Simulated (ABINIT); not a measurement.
Optical-spectrum calculation of CdS (part 2 of 2)

The same run, continued: CdS (P6₃mc, 4 atoms in the cell); Kohn-Sham DFT of a periodic cell, LDA, PseudoDojo NC SR LDA v0.4.1 standard, no spin polarisation (ABINIT 10.8.3); cutoff 1278.94 eV, 8×8×4 k-mesh, fixed occupations. The structure derives from an entry of the Crystallography Open Database.

Geometry of the input (Å; fractional positions):
```
4.1500  0.0000  0.0000
-2.0750  3.5940  0.0000
0.0000  0.0000  6.7370
Cd 0.6667  0.3333  0.5000
Cd 0.3333  0.6667  0.0000
S  0.6667  0.3333  0.8750
S  0.3333  0.6667  0.3750
```

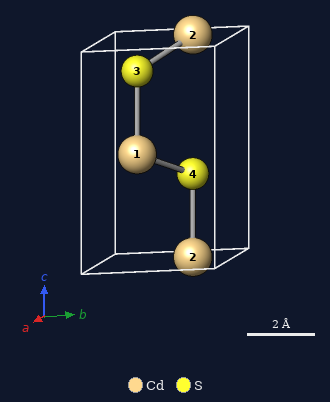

Fig. 1: The structure as given in the input (ball-and-stick view of the cell of the calculation, seen slightly off an axis; atoms are numbered from 1 in the order of the input).

**Output, continued**
```
--- !ResultsGS
iteration_state: {dtset: 1, }
comment   : Summary of ground state results
lattice_vectors:
- [  7.8423634,   0.0000000,   0.0000000, ]
- [ -3.9211817,   6.7916859,   0.0000000, ]
- [  0.0000000,   0.0000000,  12.7310849, ]
lattice_lengths: [   7.84236,    7.84236,   12.73108, ]
lattice_angles: [ 90.000,  90.000, 120.000, ] # degrees, (23, 13, 12)
lattice_volume:   6.7809411E+02
convergence: {deltae: -3.240E-12, res2:  8.375E-13, residm:  6.726E-11, diffor: null, }
etotal    :  -3.72776840E+02
entropy   :   0.00000000E+00
fermie    :   1.44118214E-01
cartesian_stress_tensor: # hartree/bohr^3
- [  1.23120061E-04,   0.00000000E+00,   0.00000000E+00, ]
- [  0.00000000E+00,   1.23120061E-04,   0.00000000E+00, ]
- [  0.00000000E+00,   0.00000000E+00,   1.03073428E-04, ]
pressure_GPa:  -3.4257E+00
xred      :
- [  6.6667E-01,   3.3333E-01,   5.0000E-01, Cd]
- [  3.3333E-01,   6.6667E-01,   0.0000E+00, Cd]
- [  6.6667E-01,   3.3333E-01,   8.7500E-01,  S]
- [  3.3333E-01,   6.6667E-01,   3.7500E-01,  S]
cartesian_forces: # hartree/bohr
- [  1.09870765E-27,   6.34339160E-28,  -1.19919740E-03, ]
- [ -1.09870765E-27,  -6.34339160E-28,  -1.19919740E-03, ]
- [ -2.74676914E-28,  -1.58584790E-28,   1.19919740E-03, ]
- [  2.74676914E-28,   1.58584790E-28,   1.19919740E-03, ]
force_length_stats: {min:   1.19919740E-03, max:   1.19919740E-03, mean:   1.19919740E-03, }
...

 Integrated electronic density in atomic spheres:
 ------------------------------------------------
 Atom  Sphere_radius  Integrated_density
    1        2.00000         17.15768929
    2        2.00000         17.15768929
    3        2.00000          3.87999797
    4        2.00000          3.87999797
================================================================================

 ----iterations are completed or convergence reached----

 Mean square residual over all n,k,spin=   12.961E-14; max=  67.262E-12
 reduced coordinates (array xred) for    4 atoms
       0.666666666667      0.333333333333      0.500000000000
       0.333333333333      0.666666666667      0.000000000000
       0.666666666667      0.333333333333      0.875000000000
       0.333333333333      0.666666666667      0.375000000000
 rms dE/dt=  8.8145E-03; max dE/dt=  1.5267E-02; dE/dt below (all hartree)
    1      -0.000000000000      0.000000000000      0.015266990598
    2       0.000000000000      0.000000000000      0.015266990598
    3       0.000000000000      0.000000000000     -0.015267177172
    4      -0.000000000000      0.000000000000     -0.015267177172

 cartesian coordinates (angstrom) at end:
    1      2.07499999859310     1.19800180777773     3.36849999771376
    2     -0.00000000000000     2.39600361555546     0.00000000000000
    3      2.07499999859310     1.19800180777773     5.89487499599908
    4     -0.00000000000000     2.39600361555546     2.52637499828532

 cartesian forces (hartree/bohr) at end:
    1      0.00000000000000     0.00000000000000    -0.00119919739778
    2     -0.00000000000000    -0.00000000000000    -0.00119919739778
    3     -0.00000000000000    -0.00000000000000     0.00119919739778
    4      0.00000000000000     0.00000000000000     0.00119919739778
 frms,max,avg= 6.9235694E-04 1.1991974E-03   0.000E+00  0.000E+00  7.327E-09 h/b

 cartesian forces (eV/Angstrom) at end:
    1      0.00000000000000     0.00000000000000    -0.06166520954769
    2     -0.00000000000000    -0.00000000000000    -0.06166520954769
    3     -0.00000000000000    -0.00000000000000     0.06166520954769
    4      0.00000000000000     0.00000000000000     0.06166520954769
 frms,max,avg= 3.5602425E-02 6.1665210E-02   0.000E+00  0.000E+00  3.768E-07 e/A
 length scales=  7.842363417200  7.842363417200 12.731084901600 bohr
              =  4.149999997186  4.149999997186  6.736999995428 angstroms
 Fermi (or HOMO) energy (hartree) =   0.14412   Average Vxc (hartree)=  -0.35847
 Eigenvalues (hartree) for nkpt=  20  k points:
 kpt#   1, nband= 26, wtk=  0.00781, kpt=  0.0000  0.0000  0.1250 (reduced coord)
  -3.57037   -3.57037   -2.14289   -2.14289   -2.14289   -2.14289   -2.14289   -2.14287
  -0.30601   -0.29087   -0.13714   -0.13657   -0.13657   -0.13366   -0.13366   -0.12172
  -0.12172   -0.11861   -0.11861   -0.10933   -0.01177    0.11786    0.11786    0.12914
   0.14412    0.14412
 prteigrs : prtvol=0 or 1, do not print more k-points.

--- !EnergyTerms
iteration_state     : {dtset: 1, }
comment             : Components of total free energy in Hartree
kinetic             :  1.30418893908246E+02
hartree             :  1.30768244839844E+02
xc                  : -5.44431500419918E+01
Ewald energy        : -1.97799265971564E+02
psp_core            :  4.91048907281880E+00
local_psp           : -3.97288091334072E+02
non_local_psp       :  1.06560392084949E+01
total_energy        : -3.72776840318224E+02
total_energy_eV     : -1.01437745854556E+04
band_energy         : -4.28042361611500E+01
...

 Cartesian components of stress tensor (hartree/bohr^3)
  sigma(1 1)=  1.23120061E-04  sigma(3 2)=  0.00000000E+00
  sigma(2 2)=  1.23120061E-04  sigma(3 1)=  0.00000000E+00
  sigma(3 3)=  1.03073428E-04  sigma(2 1)=  0.00000000E+00

-Cartesian components of stress tensor (GPa)         [Pressure= -3.4257E+00 GPa]
- sigma(1 1)=  3.62231727E+00  sigma(3 2)=  0.00000000E+00
- sigma(2 2)=  3.62231726E+00  sigma(3 1)=  0.00000000E+00
- sigma(3 3)=  3.03252494E+00  sigma(2 1)=  0.00000000E+00

================================================================================
== DATASET  2 ==================================================================

--- !DatasetInfo
iteration_state: {dtset: 2, }
dimensions: {natom: 4, nkpt: 20, mband: 36, nsppol: 1, nspinor: 1, nspden: 1, mpw: 10457, }
cutoff_energies: {ecut:  47.0, pawecutdg:  -1.0, }
electrons: {nelect:   5.20000000E+01, charge:   0.00000000E+00, occopt:   1.00000000E+00, tsmear:   1.00000000E-02, }
meta: {optdriver: 0, ionmov: 0, optcell: 0, iscf: -2, paral_kgb: 0, }
...

 mkfilename : getden/=0, take file _DEN from output of DATASET   1.

 Exchange-correlation functional for the present dataset will be:
  LDA: Perdew-Wang 92 LSD fit to Ceperley-Alder data - ixc=7
  J.P.Perdew and Y.Wang, PRB 45, 13244 (1992)

 Real(R)+Recip(G) space primitive vectors, cartesian coordinates (Bohr,Bohr^-1):
 R(1)=  7.8423634  0.0000000  0.0000000  G(1)=  0.1275126  0.0736194  0.0000000
 R(2)= -3.9211817  6.7916859  0.0000000  G(2)=  0.0000000  0.1472388  0.0000000
 R(3)=  0.0000000  0.0000000 12.7310849  G(3)=  0.0000000  0.0000000  0.0785479
 Unit cell volume ucvol=  6.7809411E+02 bohr^3
 Angles (23,13,12)=  9.00000000E+01  9.00000000E+01  1.20000000E+02 degrees

 getcut: wavevector=  0.0000  0.0000  0.0000  ngfft=  50  50  80
         ecut(hartree)=     47.000   => boxcut(ratio)=   2.03615
--------------------------------------------------------------------------------

================================================================================
 Non-SCF case, kpt    1 (  0.00000  0.00000  0.12500), residuals and eigenvalues=
  8.39E-13  1.95E-13  1.35E-13  9.90E-14  9.54E-14  9.53E-14  9.87E-14  1.09E-13
  9.12E-13  1.93E-13  7.15E-13  4.20E-13  4.86E-13  5.07E-13  4.52E-13  7.08E-13
  8.86E-13  6.64E-13  4.78E-13  7.89E-13  4.23E-13  8.27E-13  7.39E-13  2.80E-13
  2.69E-13  2.12E-13  6.07E-13  4.01E-13  5.61E-13  1.45E-13  3.50E-13  9.14E-13
  7.52E-13  1.78E-12  1.89E-08  4.19E-05
 -3.5704E+00 -3.5704E+00 -2.1429E+00 -2.1429E+00 -2.1429E+00 -2.1429E+00
 -2.1429E+00 -2.1429E+00 -3.0601E-01 -2.9087E-01 -1.3714E-01 -1.3657E-01
 -1.3657E-01 -1.3366E-01 -1.3366E-01 -1.2172E-01 -1.2172E-01 -1.1861E-01
 -1.1861E-01 -1.0933E-01 -1.1766E-02  1.1786E-01  1.1786E-01  1.2914E-01
  1.4412E-01  1.4412E-01  1.9229E-01  2.3938E-01  3.7621E-01  3.7621E-01
  3.8164E-01  4.1163E-01  4.1387E-01  4.1387E-01  5.0700E-01  5.0726E-01
 prteigrs : prtvol=0 or 1, do not print more k-points.

--- !ResultsGS
iteration_state: {dtset: 2, }
comment   : Summary of ground state results
lattice_vectors:
- [  7.8423634,   0.0000000,   0.0000000, ]
- [ -3.9211817,   6.7916859,   0.0000000, ]
- [  0.0000000,   0.0000000,  12.7310849, ]
lattice_lengths: [   7.84236,    7.84236,   12.73108, ]
lattice_angles: [ 90.000,  90.000, 120.000, ] # degrees, (23, 13, 12)
lattice_volume:   6.7809411E+02
convergence: {deltae:  0.000E+00, res2:  0.000E+00, residm:  9.998E-13, diffor:  0.000E+00, }
etotal    :  -3.72776840E+02
entropy   :   0.00000000E+00
fermie    :   1.44118214E-01
cartesian_stress_tensor: null
pressure_GPa: null
xred      :
- [  6.6667E-01,   3.3333E-01,   5.0000E-01, Cd]
- [  3.3333E-01,   6.6667E-01,   0.0000E+00, Cd]
- [  6.6667E-01,   3.3333E-01,   8.7500E-01,  S]
- [  3.3333E-01,   6.6667E-01,   3.7500E-01,  S]
cartesian_forces: null
force_length_stats: {min: null, max: null, mean: null, }
...

 Integrated electronic density in atomic spheres:
 ------------------------------------------------
 Atom  Sphere_radius  Integrated_density
    1        2.00000         17.15768929
    2        2.00000         17.15768929
    3        2.00000          3.87999797
    4        2.00000          3.87999797
================================================================================

 ----iterations are completed or convergence reached----

 Mean square residual over all n,k,spin=   51.488E-14; max=  99.984E-14
 reduced coordinates (array xred) for    4 atoms
       0.666666666667      0.333333333333      0.500000000000
       0.333333333333      0.666666666667      0.000000000000
       0.666666666667      0.333333333333      0.875000000000
       0.333333333333      0.666666666667      0.375000000000

 cartesian coordinates (angstrom) at end:
    1      2.07499999859310     1.19800180777773     3.36849999771376
    2     -0.00000000000000     2.39600361555546     0.00000000000000
    3      2.07499999859310     1.19800180777773     5.89487499599908
    4     -0.00000000000000     2.39600361555546     2.52637499828532
 length scales=  7.842363417200  7.842363417200 12.731084901600 bohr
              =  4.149999997186  4.149999997186  6.736999995428 angstroms
 Eigenvalues (hartree) for nkpt=  20  k points:
 kpt#   1, nband= 36, wtk=  0.00781, kpt=  0.0000  0.0000  0.1250 (reduced coord)
  -3.57037   -3.57037   -2.14289   -2.14289   -2.14289   -2.14289   -2.14289   -2.14287
  -0.30601   -0.29087   -0.13714   -0.13657   -0.13657   -0.13366   -0.13366   -0.12172
  -0.12172   -0.11861   -0.11861   -0.10933   -0.01177    0.11786    0.11786    0.12914
   0.14412    0.14412    0.19229    0.23938    0.37621    0.37621    0.38164    0.41163
   0.41387    0.41387    0.50700    0.50726
 prteigrs : prtvol=0 or 1, do not print more k-points.

================================================================================
== DATASET  3 ==================================================================

--- !DatasetInfo
iteration_state: {dtset: 3, }
dimensions: {natom: 4, nkpt: 20, mband: 32, nsppol: 1, nspinor: 1, nspden: 1, mpw: 10457, }
cutoff_energies: {ecut:  47.0, pawecutdg:  -1.0, }
electrons: {nelect:   5.20000000E+01, charge:   0.00000000E+00, occopt:   1.00000000E+00, tsmear:   1.00000000E-02, }
meta: {optdriver: 8, wfk_task: 7, }
...

 mkfilename : getwfk/=0, take file _WFK from output of DATASET   2.

 Exchange-correlation functional for the present dataset will be:
  LDA: Perdew-Wang 92 LSD fit to Ceperley-Alder data - ixc=7
  J.P.Perdew and Y.Wang, PRB 45, 13244 (1992)

--------------------------------------------------------------------------------

 Computation of velocity matrix elements (DDK)

 Parameters extracted from the Abinit header:
    ecut:     47.0
    nkpt:    256
    mband:   36
    nsppol:  1
    nspinor: 1
    useylm:  0
    inclvkb: 2
    bmin: 1, bmax: 36
    Computing diagonal and off-diagonal matrix elements
    Between band index bmin: 1, bmax: 36

== END DATASET(S) ==============================================================
================================================================================

 -outvars: echo values of variables after computation  --------
            acell      7.8423634172E+00  7.8423634172E+00  1.2731084902E+01 Bohr
           etotal1    -3.7277684032E+02
           etotal3     0.0000000000E+00
            fcart1     1.0987076543E-27  6.3433915995E-28 -1.1991973978E-03
                      -1.0987076543E-27 -6.3433915995E-28 -1.1991973978E-03
                      -2.7467691357E-28 -1.5858478999E-28  1.1991973978E-03
                       2.7467691357E-28  1.5858478999E-28  1.1991973978E-03
            fcart3     0.0000000000E+00  0.0000000000E+00  0.0000000000E+00
                       0.0000000000E+00  0.0000000000E+00  0.0000000000E+00
                       0.0000000000E+00  0.0000000000E+00  0.0000000000E+00
                       0.0000000000E+00  0.0000000000E+00  0.0000000000E+00
            rprim      1.0000000000E+00  0.0000000000E+00  0.0000000000E+00
                      -5.0000000000E-01  8.6602540380E-01  0.0000000000E+00
                       0.0000000000E+00  0.0000000000E+00  1.0000000000E+00
           strten1     1.2312006146E-04  1.2312006120E-04  1.0307342784E-04
                       0.0000000000E+00  0.0000000000E+00  0.0000000000E+00
           strten3     0.0000000000E+00  0.0000000000E+00  0.0000000000E+00
                       0.0000000000E+00  0.0000000000E+00  0.0000000000E+00
           xangst      2.0749999986E+00  1.1980018078E+00  3.3684999977E+00
                      -8.1421037665E-17  2.3960036156E+00  0.0000000000E+00
                       2.0749999986E+00  1.1980018078E+00  5.8948749960E+00
                      -8.1421037665E-17  2.3960036156E+00  2.5263749983E+00
             xred      6.6666666667E-01  3.3333333333E-01  5.0000000000E-01
                       3.3333333333E-01  6.6666666667E-01  0.0000000000E+00
                       6.6666666667E-01  3.3333333333E-01  8.7500000000E-01
                       3.3333333333E-01  6.6666666667E-01  3.7500000000E-01
 Calculation completed.
```

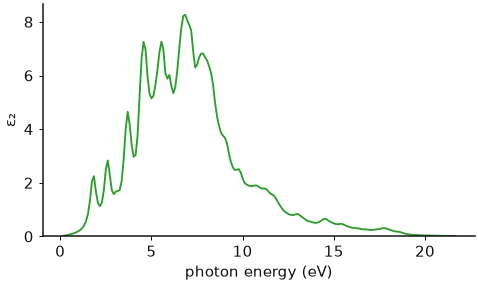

Fig. 2: Imaginary part of the dielectric function (first component that the program prints). The highest peak, 8.3, lies at 6.86 eV.

**Summary**

```csv
quantity,value
outcome,converged
space group (tolerance 0.01 Å),P6₃mc (186)
electrons treated,52
free energy,−10143.7746 eV
Fermi energy,3.922 eV
pressure,−3.43 GPa
largest force (length of the vector),0.062 eV/Å
wall time,3.8 min (CPU time 15 min)
peak memory,2 GiB
```

**Remarks**

Also noted for this run: Slow version without MPI-IO support. Processors send data to master. Points of doubt noted for this run: second order with scissor.

Hardware used: 4 MPI ranks of Arm Neoverse V1. The host was shared with other jobs.
